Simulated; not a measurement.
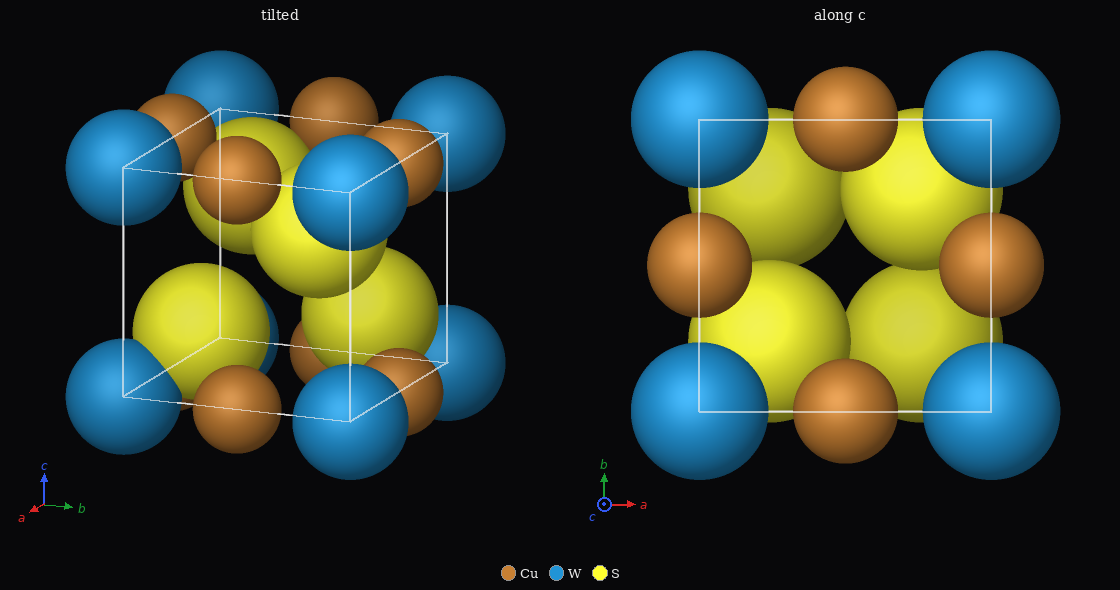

A space-filling rendering, viewed slightly off an axis and along the c axis. The box is the conventional unit cell; atoms on or close to its faces, edges and corners are drawn wherever they repeat.

Cu2WS4, space group P-42m (No. 111), a = 5.385 Å, b = 5.385 Å, c = 5.181 Å, α = 90.00°, β = 90.00°, γ = 90.00°. The initial geometry was a structure listed in the Materials Project. Earlier steps of the study, as a rule a relaxation of our own, may have changed the cell and positions, so they can lie some per cent off the listed ones. It was run through an electronic-structure code as a DFT input.

This one geometry was computed with an electronic-structure code (DFT, plane waves, PAW) at five levels of theory: HSE06, PBE, r2SCAN, PBE0 and PBE with spin-orbit coupling.

Q: Which level gives the highest pressure at this volume, and what does that say about its equilibrium volume?

A: Highest: PBE (3.2 GPa) and PBE with spin-orbit coupling (3.1 GPa), which points to the largest equilibrium volume. Lowest, with the smallest volume: HSE06 (1.4 GPa), r2SCAN (0.9 GPa) and PBE0 (1.3 GPa). Levels within 0.5 GPa of each other can't be told apart.

Q: How does the band gap change with the level of theory?

A: PBE with spin-orbit coupling: a gap of 1.30 eV, indirect; PBE: a gap of 1.33 eV, indirect; r2SCAN: a gap of 1.47 eV, indirect; HSE06: a gap of 2.17 eV, indirect; PBE0: a gap of 2.89 eV, indirect.

Q: Collect the results in a table.

A:
| level | cutoff (eV) | k-mesh of the run's cell | gap (eV) | pressure (GPa) |
| --- | --- | --- | --- | --- |
| HSE06 | 420 | 4×4×4 | 2.17 | 1.4 |
| PBE | 420 | 6×6×6 | 1.33 | 3.2 |
| r2SCAN | 500 | 6×6×6 | 1.47 | 0.9 |
| PBE0 | 420 | 4×4×4 | 2.89 | 1.3 |
| PBE with spin-orbit coupling | 420 | 6×6×6 | 1.30 | 3.1 |

Gaps are taken on the k-mesh, the band path or extra points of each run.

Timing: 5 timed runs behind this (inputs of 7 atoms) took 7 s to 1.8 min of wall time each (median 39 s), on 4 threads of Intel Xeon 6975P-C (Granite Rapids). For example: PBE band structure, 7 s; r2SCAN single point, 9.7 s; HSE06 single point, 90 s; PBE0 single point, 1.8 min. Launch command: `dft run input.yaml --threads 4 --pin off --max-ram 5529MiB --backend cpu --events-out ev --progress --plain --runs-dir out`. This isn't a like-for-like benchmark. The hosts were shared, so the times are rough. The program was a development build.
